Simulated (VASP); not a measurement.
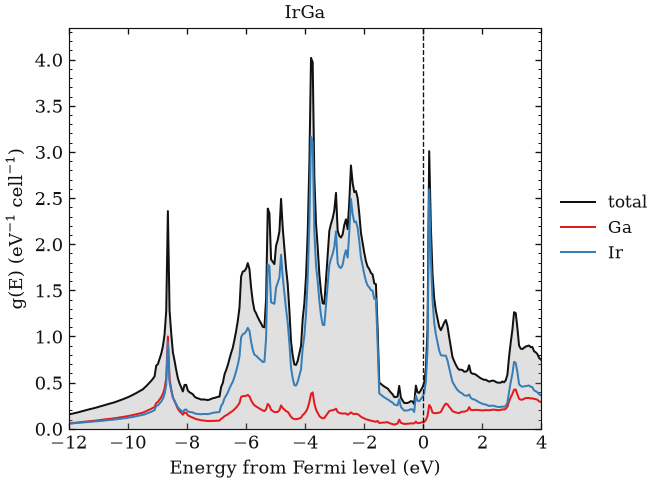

Density of states. Energies are counted from the Fermi level. The partial curves are projected inside the PAW spheres; the rest of the total lies in parts that aren't drawn and between the spheres.

Structure: CsCl-type IrGa, space group Pm-3m (No. 221), 2 atoms in the cell; cubic a = 3.004 Å.

Computed with VASP: PBE, VASP PAW PBE potentials, release 64 (Ga_d, Ir), no spin polarisation, no spin-orbit coupling, 11×11×11 k mesh in the self-consistent step, 520 eV cutoff, Fermi-Dirac smearing of 0.08 eV.

### Metal or insulator, and how many states lie at the Fermi level?

It is a metal. The density of states is about 0.51 per eV and cell at the Fermi level (mean within 0.1 eV) and changes fast nearby: within 0.3 eV it runs from 0.29 to 3 per eV and cell.

### Where is the tallest peak in the window, and which states make it?

The tallest peak in the window is at −3.8 eV; by projected weight it is Ir (89 %).

The density of states was taken on a 17×17×17 mesh with the tetrahedron method. Spin-orbit coupling is left out, which matters for Ir.

Time and hardware: the VASP run behind this (2 atoms in its input) needed 25 s of wall time on one MPI rank of Intel Xeon 6975P-C (Granite Rapids). Launch command: `mpirun -np 1 vasp_std > vasp.out`. The host was shared with other jobs, which can slow a run.
